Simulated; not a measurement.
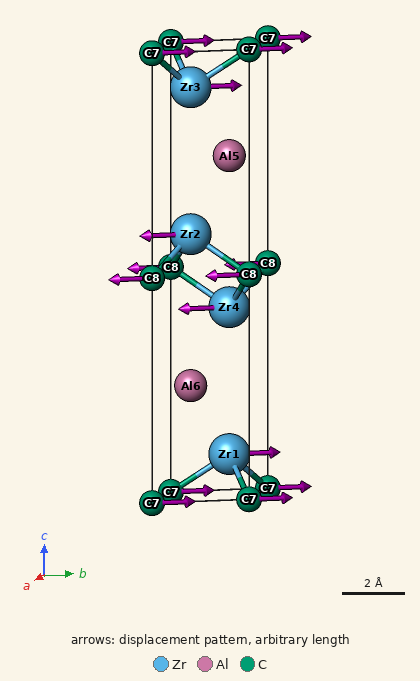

The lowest optical mode of a crystal of Zr$_{2}$AlC, space group P6₃/mmc (No. 194), at the zone centre. The purple arrows give the relative displacements of the atoms. The picture is a ball-and-stick view of the cell of the calculation, seen slightly off an axis. Only the shorter bonds are drawn.

Theory: DFT PBE, scalar-relativistic, plane waves, PAW.

Input
```yaml
crystal:
  lattice:
    - [3.3189317911, -2.9e-09, 0.0]
    - [-1.659465893, 2.874279246, 0.0]
    - [0.0, 0.0, 14.6080580744]
  atoms:
    - { symbol: Zr, position: [0.3333333333, 0.6666666667, 0.0867103765] }
    - { symbol: Zr, position: [0.6666666667, 0.3333333333, 0.5867103765] }
    - { symbol: Zr, position: [0.6666666667, 0.3333333333, 0.9132896235] }
    - { symbol: Zr, position: [0.3333333333, 0.6666666667, 0.4132896235] }
    - { symbol: Al, position: [0.3333333333, 0.6666666667, 0.75] }
    - { symbol: Al, position: [0.6666666667, 0.3333333333, 0.25] }
    - { symbol: C, position: [0.0, 0.0, 0.0] }
    - { symbol: C, position: [0.0, 0.0, 0.5] }
basis:
  ecutwfc: 420
kpoints:
  mp_grid: { grid: [12, 12, 4] }
hamiltonian:
  xc: pbe
scf:
  occupations: { method: fermi_dirac, width: 0.15 }
output:
  eigenvalues: true
phonons:
  method: dfpt
  eigenvectors: true
```

Command:
```bash
dft run input.yaml --threads 1 --pin off --max-ram 2560MiB --backend cpu --events-out ev --progress --plain --runs-dir out
```

The frequencies depend somewhat on the k-mesh and the smearing.

Is the structure stable against all modes at this point?

Yes: this softest mode has a real frequency, and so have all others here. That speaks for this wave vector alone: the rest of the zone isn't judged here. This is the E₂u mode (doubly degenerate; one member of the set is drawn) at 66 cm⁻¹, the lowest optical level, silent by symmetry (neither infrared- nor Raman-active). The Al atoms stay at rest; atoms of one kind move against one another, with no net shift of any sublattice; the kinetic energy is shared as Zr 94 %, C 6 %.

Timing: the PBE phonon run behind this took 4.4 min on one thread of AMD EPYC 9R45 (Zen 5), with a peak memory of 1.6 GiB. The host was shared, so the time is rough. The program was a development build.
